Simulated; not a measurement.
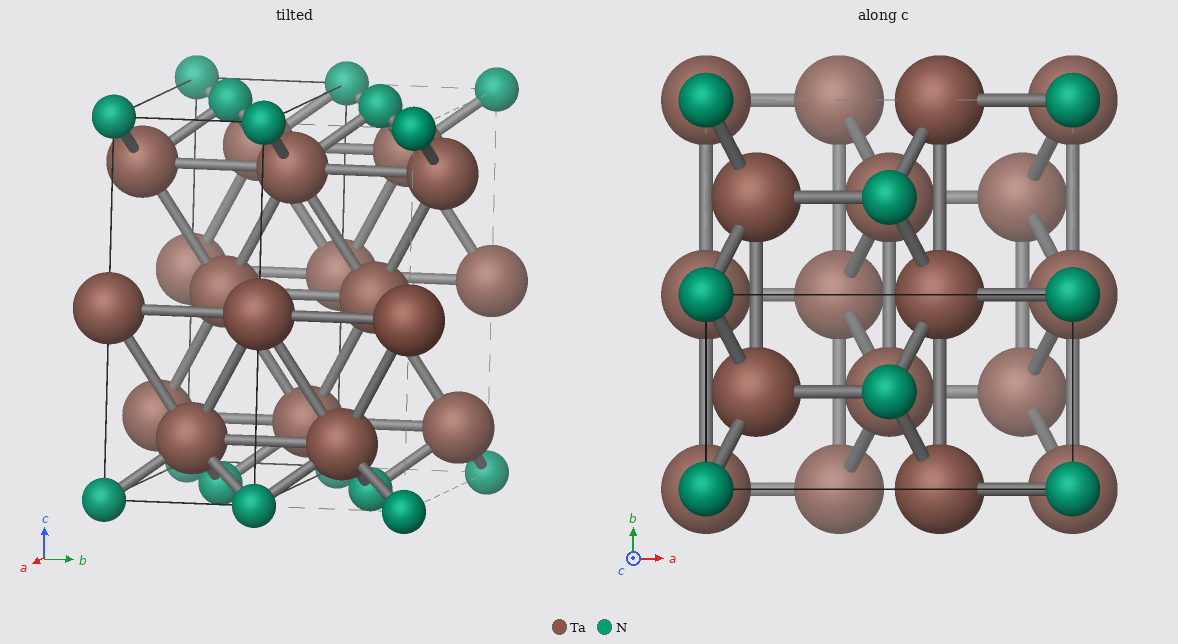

Drawn in the ball-and-stick manner and seen slightly off an axis and along the c axis. The structure is repeated 1×2×1 times; solid lines mark one conventional unit cell. Cell: a = 5.425 Å, b = 2.864 Å, c = 7.035 Å, α = 90.00°, β = 95.27°, γ = 90.00°.

Notes on the structure:

Chemical formula Ta$_{3}$N. Its lattice is base-centred monoclinic, its space group C2/m (No. 12). The cell comprises 2 formula units: 6 Ta, 2 N. Neighbours within bonding distance: Ta 6 to 10 (mean 8.7) and N 6. Some metal-metal contacts may not be counted.

The structure comes from a structure listed in the Materials Project. The cell was then strained or its atoms displaced on purpose. An electronic-structure calculation with the program was run on it.

At this level of theory the cell isn't at rest (compressed, at 34 GPa and force components up to 4.5 eV/Å), so its distances can differ from those at equilibrium, the more so the softer the solid.

Cost: the PBEsol single point behind this (4 atoms in its input) took 23 s on one thread (processor not recorded). Launch command: `dft run input.yaml --threads 1 --pin off --max-ram 1331MiB --backend cpu --events-out ev --progress --plain --runs-dir out`. The program was a development build.
